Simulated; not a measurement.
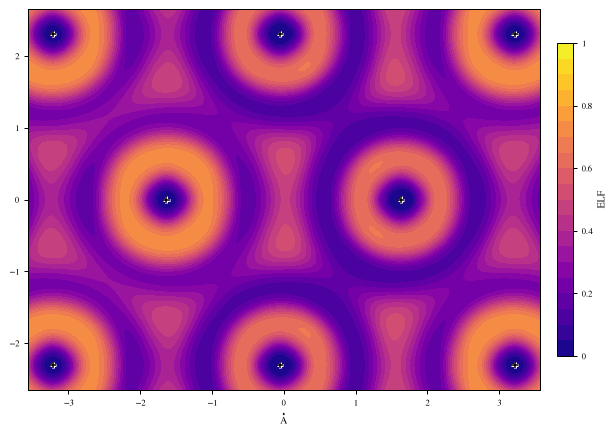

The ELF on a plane through atoms (crosses mark nuclei in the plane).

Method: DFT PBEsol, scalar-relativistic, plane waves, PAW.

Candidates:
A. Ta, a = 3.28 Å, b = 3.28 Å, c = 3.28 Å, α = 90.00°, β = 90.00°, γ = 90.00°. Space group Im-3m; computed without spin polarisation.
B. ZrS, a = 5.17 Å, b = 7.31 Å, c = 7.31 Å, α = 90.00°, β = 90.00°, γ = 90.00°. Space group Amm2; changed on purpose from its base cell (atom 5 (S) moved +0.200 A towards its neighbour atom 6 (S) at 3.653 A); not relaxed (largest force 1.7 eV/Å).
C. TaTi, a = 3.26 Å, b = 3.26 Å, c = 6.43 Å, α = 90.00°, β = 90.00°, γ = 90.00°. Space group P4/nmm; computed without spin polarisation.

> Which system is this?

Candidate C: TaTi on the (11̄0) plane of the conventional cell, which holds Ta and Ti. Ta–Ta (2.80 Å): the ELF is about 0.30 at the midpoint. Ta–Ti (2.80 Å): the ELF is about 0.25 at the midpoint; no localised pair shows between them.

Wall time of the runs: PBEsol cell relaxation (2 runs), 3.3 to 18 s each on 2 threads; PBEsol single point (8 atoms), 1.7 min on one thread. They ran on Intel Xeon 6975P-C (Granite Rapids). Each time covers all that its run computed. The hosts were shared, and the program was a development build.
